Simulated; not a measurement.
## Na2Au in space group I4/mcm: the states at the Fermi level

Input file:

```yaml
crystal:
  lattice:
    - [-3.7085, 3.7085, 2.761]
    - [3.7085, -3.7085, 2.761]
    - [3.7085, 3.7085, -2.761]
  atoms:
    - { symbol: Na, position: [0.158, 0.658, 0.816] }
    - { symbol: Na, position: [0.658, 0.842, 0.5] }
    - { symbol: Na, position: [0.842, 0.342, 0.184] }
    - { symbol: Na, position: [0.342, 0.158, 0.5] }
    - { symbol: Au, position: [0.75, 0.75, 0.0] }
    - { symbol: Au, position: [0.25, 0.25, 0.0] }
basis:
  ecutwfc: 420
kpoints:
  mp_grid: { grid: [10, 10, 10] }
hamiltonian:
  xc: pbesol
  pseudopotentials: { kind: paw }
scf:
  occupations: { method: gaussian, width: 0.05 }
output:
  forces: true
  eigenvalues: true
  eigenstates:
    nscf_kmesh: { grid: [24, 24, 24] }
    top_band: c6
    de_dk: true
    localisation: true
  stress: true
checkpoint:
  write: ck
  compress: false
  write_wavefunctions: false
  write_every: 100000
```

Launched as:

```sh
dft run input.yaml --threads 2 --pin off --max-ram 5120MiB --backend cpu --events-out ev --progress --plain --runs-dir out
```

These are results of an electronic-structure code, DFT PBEsol, scalar-relativistic, plane waves, PAW; levels and slopes on a dense k mesh at the converged density, not measurements. No spin polarisation. k mesh for the levels: 24×24×24. Unrelaxed database geometry.

## 1. The sheets

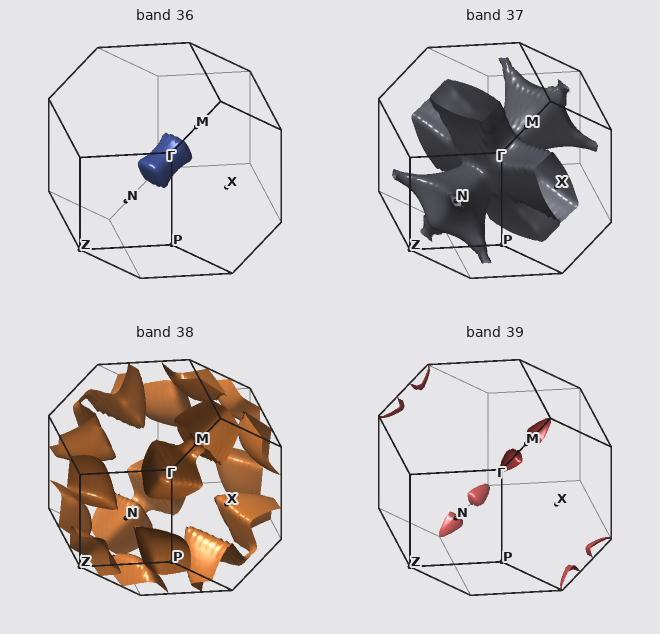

Fermi surface of this crystal. Each panel holds one band. The brighter face of a sheet looks towards empty states.

Q: What does each sheet look like, and where are the electron and hole pockets?

A: Four bands cross the Fermi level.

Band 36: one hole pocket centred at Γ (0.74 % of the zone).
Band 37: an open hole network that joins neighbouring zones in all directions (22 % of the zone).
Band 38: one electron pocket centred at M (15 % of the zone) and two electron pockets centred at P (each 3.8 % of the zone).
Band 39: two electron pockets on the Z₀–M line (each 0.17 % of the zone).
A pocket cut by a face of the zone is counted once with the part on the opposite face.

Q: What does the calculation give for N(E_F) and the Drude plasma frequency?

A: The density of states at the Fermi level is 1.9 states/eV per primitive cell. The intraband plasma frequencies along the cartesian axes x, y and z of the cell as given are 4.1, 4.1 and 7.1 eV.

## 2. Cuts and bands

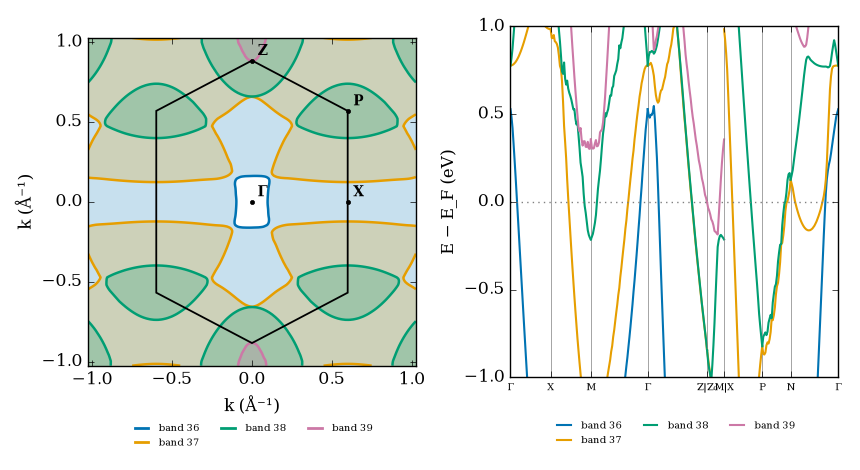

This crystal: cut through the Fermi surface in the plane through Γ, X and P, filled states shaded, and the bands that cross the Fermi level.

Q: For each band, read its level at the labelled points (eV from the Fermi level).

A:
```
   band      Γ      M      X      P      N
band 36  +0.53  below  below  below  below
band 37  +0.78  below  +0.98  −0.82  +0.12
band 38  +0.78  −0.21  above  −0.82  +0.12
band 39  above  +0.35  above  above  above
```

Negative values are filled states; "above" and "below" lie outside the plotted window.

## 3. Speeds

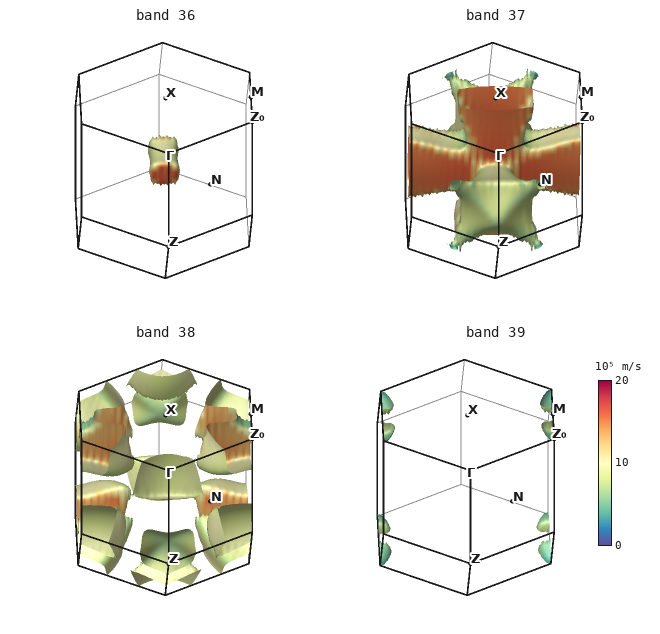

Fermi surface of this crystal, coloured by the Fermi speed.

Q: Give the range and mean of the Fermi speed for each band.

A: Band 36: 8.5 to 16 × 10⁵ m/s over most of the sheet, 11 × 10⁵ m/s on average over states. Band 37: 6.7 to 16 × 10⁵ m/s over most of the sheet, 10 × 10⁵ m/s on average over states. Band 38: 6.8 to 14 × 10⁵ m/s over most of the sheet, 9.4 × 10⁵ m/s on average over states. Band 39: 3.8 to 8.1 × 10⁵ m/s over most of the sheet, 5.7 × 10⁵ m/s on average over states.

Spin-orbit coupling is left out; with Au it can split, shift or remove sheets. Necks and pockets thinner than about two mesh steps aren't resolved, so separate pockets may in truth be joined.

Time for the whole run: 4.9 min on 2 threads of Arm Neoverse N1, with other jobs on the host, peak memory 2.9 GiB.
